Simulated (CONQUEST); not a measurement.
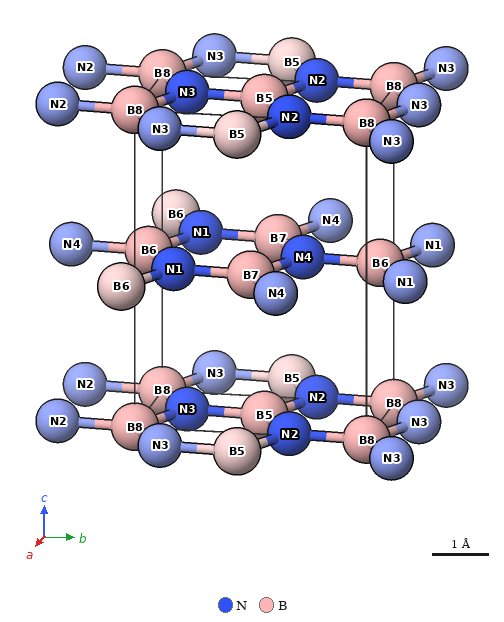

*The structure (ball-and-stick view of the cell of the calculation, seen slightly off an axis; neighbours outside the cell are drawn fainter; atoms are numbered from 1 in the order of the input).*

Near neighbours in the crystal (not all of them lie inside the picture): N has 3 B at 1.37 to 1.49 Å; B has 3 N at 1.37 to 1.49 Å.

## Single-point calculation at one volume of an equation of state, with input and output: BN

BN (8 atoms in the cell), computed with Kohn-Sham DFT of a periodic cell, PBE, PseudoDojo NC PBE, no spin polarisation (CONQUEST 1.3).

The structure derives from a Materials Project entry. It belongs to a series of runs on one base structure; here: volume scaled by 0.94.

### Log
```
Simulation cell dimensions:     2.4640 A  x     4.2512 A  x     5.9217 A

      Atomic coordinates (A )
         Atom         X         Y         Z  Species
            1    0.0370    1.3501    5.6791        1
            2    0.0370    5.3670    0.0839        1
            3    2.3651    1.3501    0.0839        1
            4    2.3651    5.3670    5.6791        1
            5    2.2381    4.0013   11.1802        2
            6    2.2381    8.0182    5.5851        2
            7    4.5663    4.0013    5.5851        2
            8    4.5663    8.0182   11.1802        2

         Monkhorst-Pack mesh:   9 x   5 x   4 gamma-centred
        This calculation includes non-local pseudopotentials,
         with a maximum core radius of      6.81425162

    Job title: BN
    Job to be run: static calculation

    Ground state search:
      Support functions represented with PAO basis
      1:1 PAO to SF mapping
      Non-spin-polarised electrons
      Solving for the K matrix using diagonalisation
      Using Fermi-Dirac smearing

    Integration grid size:     24 x   48 x   60

    Integration grid spacing:  0.103 A  x 0.089 A  x 0.099 A

    Number of species:  2
    --------------------------------------------------------
    |   #  mass (au)  Charge (e)  SF Rad (A )  NSF  Label  |
    --------------------------------------------------------
    |   1     14.010       5.000        3.080    4  N      |
    |   2     10.810       3.000        3.799    4  B      |
    --------------------------------------------------------
          SCF tolerance:                 0.00000100
          SCF iterations:               100

    The functional used will be GGA PBE96

           radial cut-off to be used is taken to be max PAO cut-off radius for this species:    5.483972

           greatest ang. mom. for making density from PAOs:  1

           radial cut-off to be used is taken to be max PAO cut-off radius for this species:    6.814252

           greatest ang. mom. for making density from PAOs:  1
    Minimum blocs/proc is     1080. Maximum blocs/proc is     1080
    set_atom_dens: In set_atomic_density, electrons :      32.000000000000
 matrix_size & matrix_size_padH =           32          32

    Screened ion int: energy:     -34.772865743212 Ha

    new_SC_potl: Starting.  Tolerance:  0.10000E-05

    PulayMixSC: Starting Pulay mixing, A_up =  0.500 A_dn =  0.500
    PulayMixSC: Spin non-polarised calculation.
          Harris-Foulkes Energy            :       -53.314741918085915 Ha
          (TS=0 as O(N) or entropic contribution is negligible)
          DFT Total Energy                 :       -53.069376401410963 Ha
          Total number of electrons        :        32.000000000000519
    PulayMixSC: Pulay iteration     1 residual:              0.88318E-02
          Harris-Foulkes Energy            :       -53.208248718247887 Ha
          (TS=0 as O(N) or entropic contribution is negligible)
          DFT Total Energy                 :       -53.200817457990176 Ha
          Total number of electrons        :        31.999998146866318
    PulayMixSC: Pulay iteration     2 residual:              0.24985E-02
          Harris-Foulkes Energy            :       -53.205055894869233 Ha
          (TS=0 as O(N) or entropic contribution is negligible)
          DFT Total Energy                 :       -53.204943983850058 Ha
          Total number of electrons        :        31.999997537556670
    PulayMixSC: Pulay iteration     3 residual:              0.10172E-02
          Harris-Foulkes Energy            :       -53.204958565787820 Ha
          (TS=0 as O(N) or entropic contribution is negligible)
          DFT Total Energy                 :       -53.204955659695173 Ha
          Total number of electrons        :        31.999996726483694
    PulayMixSC: Pulay iteration     4 residual:              0.31594E-04
          Harris-Foulkes Energy            :       -53.204957133799709 Ha
          (TS=0 as O(N) or entropic contribution is negligible)
          DFT Total Energy                 :       -53.204957061642304 Ha
          Total number of electrons        :        31.999996767692522
    PulayMixSC: Pulay iteration     5 residual:              0.71420E-05
          Harris-Foulkes Energy            :       -53.204957092657914 Ha
          (TS=0 as O(N) or entropic contribution is negligible)
          DFT Total Energy                 :       -53.204957092013622 Ha
          Total number of electrons        :        31.999996787759532
    PulayMixSC: Pulay iteration     6 residual:              0.71082E-06
    PulayMixSC: Reached SCF tolerance of  0.71082E-06 after      6 iterations
      | Number of electrons      =        31.999997
      |* band energy as 2Tr[K.H] =       -19.107739244859200 Ha
      |  screened ion-ion energy =       -34.772865743211653 Ha
      |  Ha correction           =        -1.596474857830873 Ha
      |  XC correction           =         2.272111679929653 Ha
      |* Harris-Foulkes energy   =       -53.204957092657914 Ha
      |* DFT total energy        =       -53.204957092013622 Ha
      |  estimated accuracy      =        -0.000000000644292 Ha

    force: Forces on atoms (Ha/A )
    force:  Atom   X              Y              Z
    force:     1  -0.1532513130  -0.0241238197  -0.0136298671
    force:     2  -0.1532513130  -0.0241238197  -0.0136298671
    force:     3  -0.1532513130  -0.0241238197  -0.0136298671
    force:     4  -0.1532513130  -0.0241238197  -0.0136298671
    force:     5   0.1533167679   0.0243297765   0.0134596539
    force:     6   0.1533167679   0.0243297765   0.0134596539
    force:     7   0.1533167679   0.0243297765   0.0134596539
    force:     8   0.1533167679   0.0243297765   0.0134596539

    force: Maximum force :        0.15331677(Ha/A ) on atom         6 in x direction
    force: Force Residual:        0.15577681 Ha/A
    force: Total stress:        -67.72757889    21.49348049     2.12114818 GPa
                            21.49348049   -77.51882035     0.09464515
                             2.12114818     0.09464515     5.27957366
    force: Average pressure:     46.65560852 GPa

    force: Finished force
    get_E_and_F: Change in energy during last step of electronic optimisation:  0.41142E-07

    BIBLIOGRAPHY: Please consider citing the following references in the conquest.bib file

    CONQUEST:         Bowler2002pt, Miyazaki2004, Nakata2020
    Basis:            Bowler2019
    DM:               Bowler:2006xr
    Pseudopotentials: Hamann2013, Bowler2019
    XC functional:    Perdew1996
```

### File coords.dat
```
    2.4639921227     0.0000000000     0.0000000000
    0.0000000000     4.2512391414     0.0000000000
    0.0000000000     0.0000000000     5.9216763941
8
  0.0079460000   0.1680605000   0.5075005000 1 T T T
  0.0079460000   0.6680605000   0.0075005000 1 T T T
  0.5079460000   0.1680605000   0.0075005000 1 T T T
  0.5079460000   0.6680605000   0.5075005000 1 T T T
  0.4806680000   0.4980720000   0.9990970000 2 T T T
  0.4806680000   0.9980720000   0.4990970000 2 T T T
  0.9806680000   0.4980720000   0.4990970000 2 T T T
  0.9806680000   0.9980720000   0.9990970000 2 T T T
```

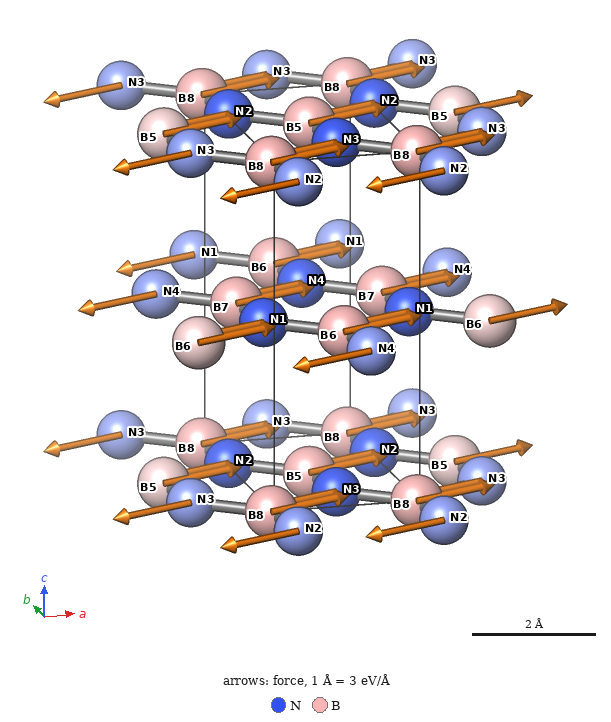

*Forces on the atoms as orange arrows (ball-and-stick view of the cell of the calculation, seen slightly off an axis; neighbours outside the cell are drawn fainter; atoms are numbered from 1 in the order of the input).*

The largest act on all 4 B atoms (4.24 eV/Å); all 4 N atoms (4.24 eV/Å). The geometry is not a stationary point of this energy.

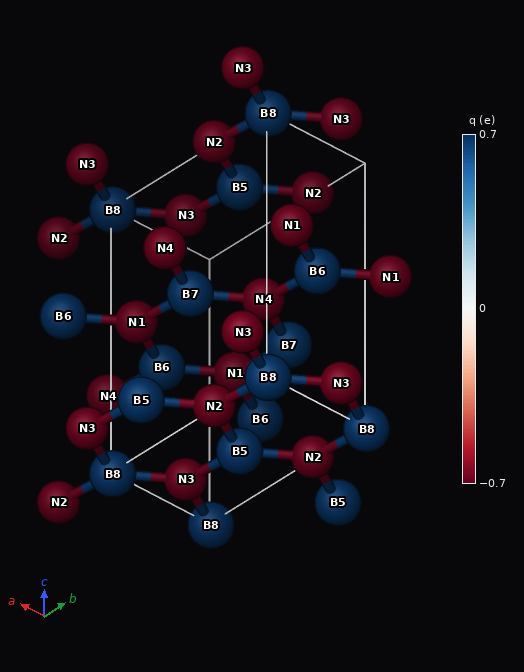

*Mulliken charges, as the colour of each atom (ball-and-stick view of the cell of the calculation, seen at an oblique angle; bonded neighbours outside the cell are drawn too; atoms are numbered from 1 in the order of the input).*

By element: N −0.67 and B +0.67 e.

The run was set up as follows.

### Input
```
IO.Title BN
IO.Coordinates coords.dat
IO.FractionalAtomicCoords T
IO.Iprint 2
IO.Iprint_init 1
General.NumberOfSpecies 2
General.PseudopotentialType hamann
General.DistanceUnits A
AtomMove.TypeOfRun static
AtomMove.FullStress T
Grid.PointsAlongX 24
Grid.PointsAlongY 48
Grid.PointsAlongZ 60
DM.SolutionMethod diagon
Diag.MPMesh T
Diag.GammaCentred T
Diag.MPMeshX 9
Diag.MPMeshY 5
Diag.MPMeshZ 4
Diag.kT 0.00367493
minE.SCTolerance 1e-6
SC.MaxIters 100
IO.AtomChargeOutput T
%block ChemicalSpeciesLabel
1 14.010 N
2 10.810 B
%endblock
```

Launch command:
```bash
Conquest
```

### Results in brief

- outcome: converged
- space group (tolerance 0.01 Å): P1 (1)
- electrons treated: 32
- free energy: −1447.7806 eV
- Fermi energy: −5.881 eV
- gap on the k-point mesh: 3.41 eV
- pressure: 46.66 GPa
- largest force (length of the vector): 4.240 eV/Å
- hardware: 1 thread of Intel Xeon (Sapphire Rapids), 16 GiB of memory available, shared host
- wall time: 14 s
- peak memory: 0.28 GiB

### Remarks

Points of doubt noted for this run: output prints bohr positions as angstrom; small atomic basis.
